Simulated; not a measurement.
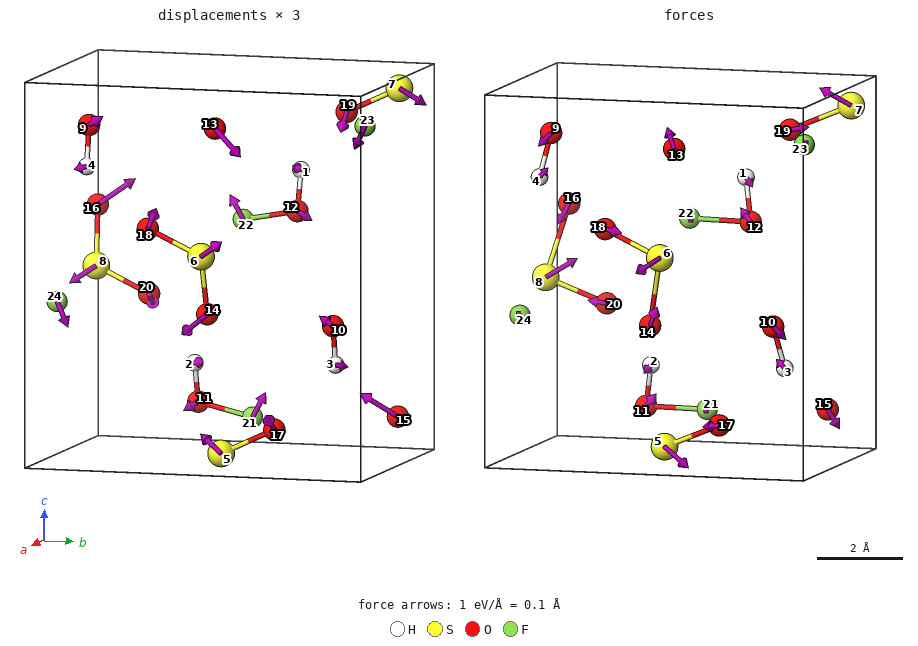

Left: solid HSO3F (set up in P2_12_12_1) in its unrelaxed database cell, with purple arrows for the displacements applied to it (without the part that the change of the cell carries along). Right: the displaced structure with the computed forces. Besides, the cell is strained by −1.2 % along a, −3.4 % along c, −5.1 % along b (volume −9.5 %). The picture is a ball-and-stick view of the cell of the calculation, seen slightly off an axis.

These are results of DFT PBE+D3(BJ), scalar-relativistic, plane waves, PAW, not measurements. Set-up: plane-wave cutoff 420 eV; k-point mesh 6 × 4 × 4; occupations gaussian; smearing width 0.02 eV; no spin polarisation.

> Where do the forces point?

Atoms are displaced by up to 0.37 Å (root mean square over those that move 0.24 Å) relative to the cell: F24 0.23 Å along [1 2 −3], H3 0.11 Å roughly along [−2 3 −1], O16 0.37 Å along [−3 3 2]. No relaxation follows. The energy rises by 525 meV per atom. Pressure: −0.1 GPa before, −12.1 GPa after. The principal stresses (compression positive) are −3.4 GPa along a, −14.8 GPa along b, −18.0 GPa along c. The largest forces, 8.9 eV/Å, act on S5, S6, S7 and S8; on S5 it points along [1 2 −1]. The forces mostly point back along the displacements (cosine −0.74). The gap on the k-mesh goes from 2.99 to 0.73 eV. Some distances before and after: O–S 1.450 → 1.577 to 1.842 Å, F–O 1.462 → 1.578 Å, H–O 0.990 → 1.081 Å. The space group stays P2_12_12_1 (No. 19).

Cost: of two timed runs behind this (PBE+D3(BJ) single point; inputs of 24 atoms), the shorter took 96 s of wall time and the longer 1.7 min, on 4 threads of Arm Neoverse N1. Launch command: `dft run input.yaml --threads 4 --pin off --max-ram 7168MiB --backend cpu --events-out ev --progress --plain --runs-dir out`. The hosts were shared, and the program was a development build.
